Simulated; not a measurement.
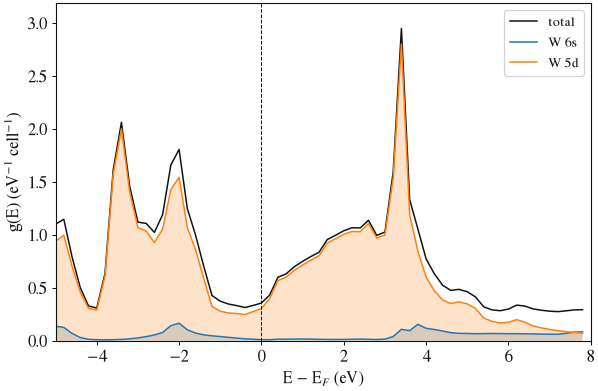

Write a caption that states what the plot shows.

Density of states of W, space group Im-3m, 1 atom in the cell. Computed with an electronic-structure code: DFT, r2SCAN, PAW with the program's default frozen-core files, scalar-relativistic, no spin polarisation, 16×16×16 k mesh, 500 eV cutoff. Energies are counted from the Fermi level. The partial curves are projected on Löwdin-orthogonalised atomic shells.

It is a metal. The density of states at the Fermi level is about 0.37 per eV and cell (mean within 0.25 eV). By projected weight, the states within 0.3 eV of the Fermi level are W 5d almost alone. The tallest peak in the window is at 3.4 eV; by projected weight it is W 5d almost alone.

Spin-orbit coupling is left out, which matters for W.

The run behind this needed 12 s (wall time) on one thread (processor not recorded). The program was a development build.
